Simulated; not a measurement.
```cif
data_structure
_symmetry_space_group_name_H-M 'P 1'
_symmetry_Int_Tables_number 1
_cell_length_a 4.2710
_cell_length_b 4.7220
_cell_length_c 2.8350
_cell_angle_alpha 90.000
_cell_angle_beta 90.000
_cell_angle_gamma 90.000
_cell_volume 57.18
loop_
_atom_site_label
_atom_site_type_symbol
_atom_site_fract_x
_atom_site_fract_y
_atom_site_fract_z
_atom_site_occupancy
Fe1 Fe 0.25295 0.65875 0.00000 1
Fe2 Fe 0.74705 0.34125 0.00000 1
Fe3 Fe 0.24705 0.15875 0.50000 1
Fe4 Fe 0.75295 0.84125 0.50000 1
C1 C 0.00000 0.00000 0.00000 1
C2 C 0.50000 0.50000 0.50000 1
```

Space group Pnnm; spin-polarised.

Method: DFT PBE, scalar-relativistic, plane waves, PAW.

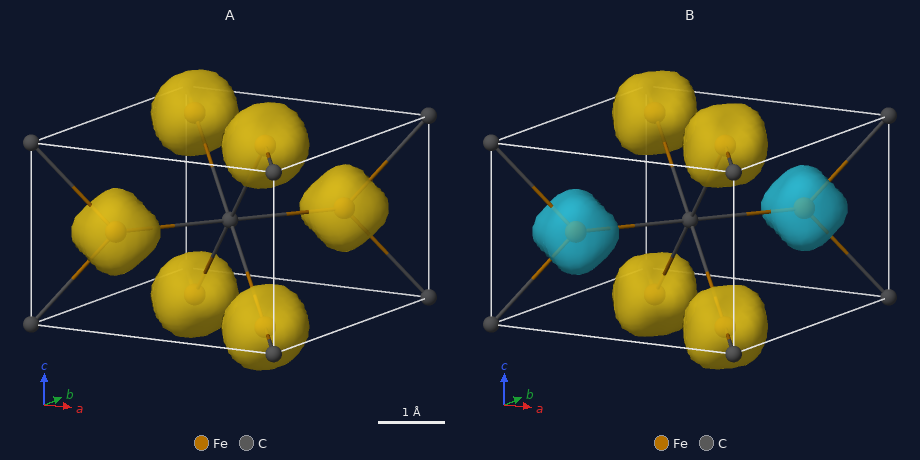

Fe₂C. Spin density of two self-consistent states of the same cell, at +0.4 (yellow) and −0.4 e/Å³ (cyan).

Core electrons are frozen (PAW), and the valence fields are smoothed inside the atomic spheres.

### Which magnetic state is the more stable, and how do they differ?

State A: parallel moments (a ferromagnetic arrangement) in this solution; Fe: +1.6 μB (×4) in one cell of 6 atoms, with smaller moments on C (up to −0.11 μB). State B: antiferromagnetic in this solution, which needn't be the ground state, with some nearest magnetic neighbours parallel and some opposed; Fe: +1.5 μB (×2) and −1.5 μB (×2) in one cell of 6 atoms. State A lies lower by 83 meV per atom.

Of two timed runs behind this (PBE single point; inputs of 6 atoms), the shorter took 1.7 min of wall time and the longer 2.8 min, on one thread of Arm Neoverse V1. Launch command: `dft run input.yaml --threads 1 --pin off --max-ram 2560MiB --backend cpu --events-out ev --progress --plain --runs-dir out`. The hosts were shared, and the program was a development build.
